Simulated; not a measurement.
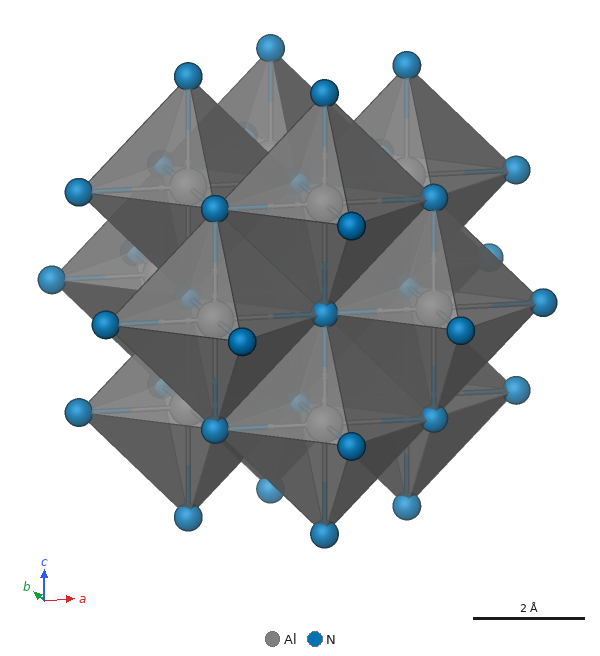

Reference structure: a symmetric starting cell of AlN. The picture is a polyhedral view of the conventional cell (4 times the calculation's cell), seen slightly off an axis. Lengths and directions refer to the drawn axes.

The calculation used DFT PBE, scalar-relativistic, plane waves, PAW. (plane-wave cutoff 420 eV; k-point mesh 10 × 10 × 10; occupations gaussian; smearing width 0.02 eV; no spin polarisation)

Change: The cell is strained by +2.0 % along a and −1.0 % across it (volume −0.2 %), the atoms keeping their fractional coordinates. No relaxation follows. The starting cell wasn't computed here and needn't be at equilibrium, so the pressure needn't be due to the change alone.

Input
```yaml
crystal:
  lattice:
    - [0.0, 2.0133386676, 2.0133386676]
    - [2.0743742076, 0.0, 2.0133386676]
    - [2.0743742076, 2.0133386676, 0.0]
  atoms:
    - { symbol: Al, position: [0.5, 0.5, 0.5] }
    - { symbol: "N", position: [0.0, 0.0, 0.0] }
basis:
  ecutwfc: 420
kpoints:
  mp_grid: { grid: [10, 10, 10] }
hamiltonian:
  xc: pbe
scf:
  occupations: { method: gaussian, width: 0.02 }
output:
  forces: true
  stress: true
  eigenvalues: true
  write_density: true
  write_potential: true
  elf: true
  volumetric_format: npy
```

Run as
```bash
dft run input.yaml --threads 1 --pin off --max-ram 1331MiB --backend cpu --events-out ev --progress --plain --runs-dir out
```

> What is the effect?

The pressure is 1.1 GPa (not all of it need come from the change, since the unchanged cell can be under pressure at this level too). The principal stresses (compression positive) are −3.9 GPa along a and 3.6 GPa across it. All forces vanish by symmetry. Some distances before and after: Al–N 2.035 → 2.013 to 2.074 Å. The space group (tolerance 0.01 Å) goes from Fm-3m (No. 225) to I4/mmm (No. 139).

Drawn alike, the variant:

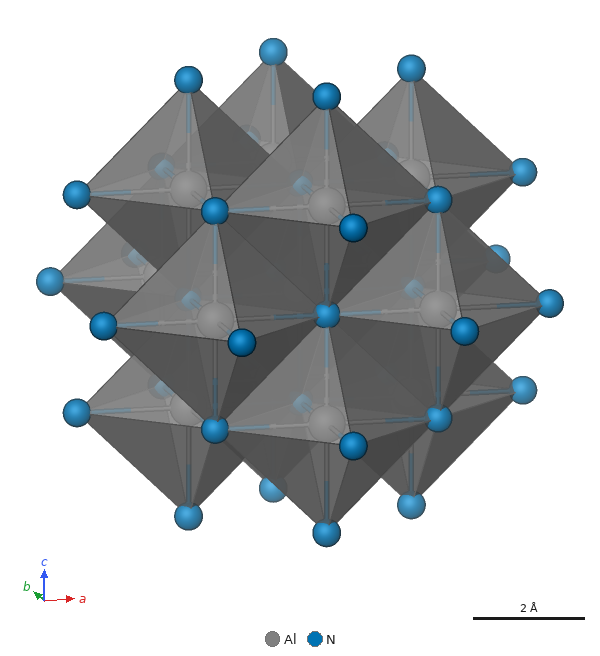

Time and hardware: the PBE single point behind this (2 atoms in its input) took 3.5 s of wall time on one thread (processor not recorded). The program was a development build.
